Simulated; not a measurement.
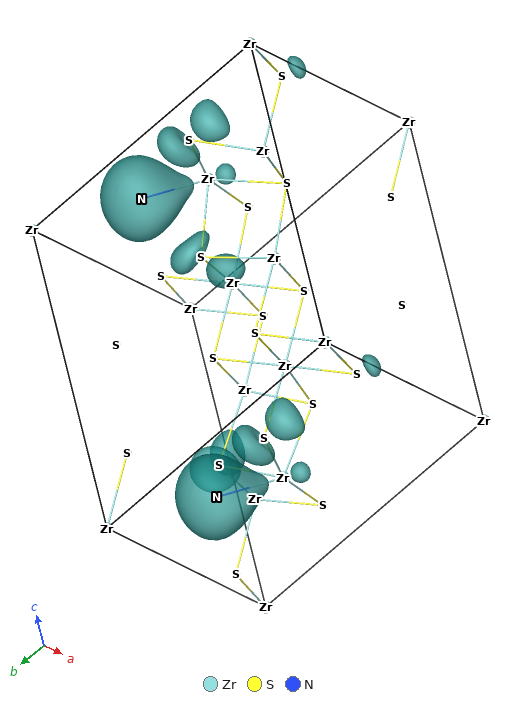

The picture shows: Zr8S16N (cell with a defect). Isosurfaces of the spin density at +0.02 (teal) and −0.02 e/Å³ (pink), seen at an oblique angle. Sticks mark near contacts.

Spin-polarised.

Method: DFT PBE, scalar-relativistic, plane waves, PAW.

The density is the valence pseudo-density of a PAW calculation; it isn't the true density close to the nuclei.

> Describe the spin distribution.

The largest spin moments sit on N: +1.9 μB in one cell of 25 atoms, with smaller moments on other sites: S (up to +0.09 μB): a single local moment. The cell of the calculation (25 atoms) carries 3.0 μB of net spin moment. Only one sign reaches the isovalue.

Timing: a run of the PBE relaxation behind this (25 atoms in its input) took 8.9 min of wall time on 4 threads of Arm Neoverse V1, with a peak memory of 1.9 GiB. The host was shared, and the program was a development build.
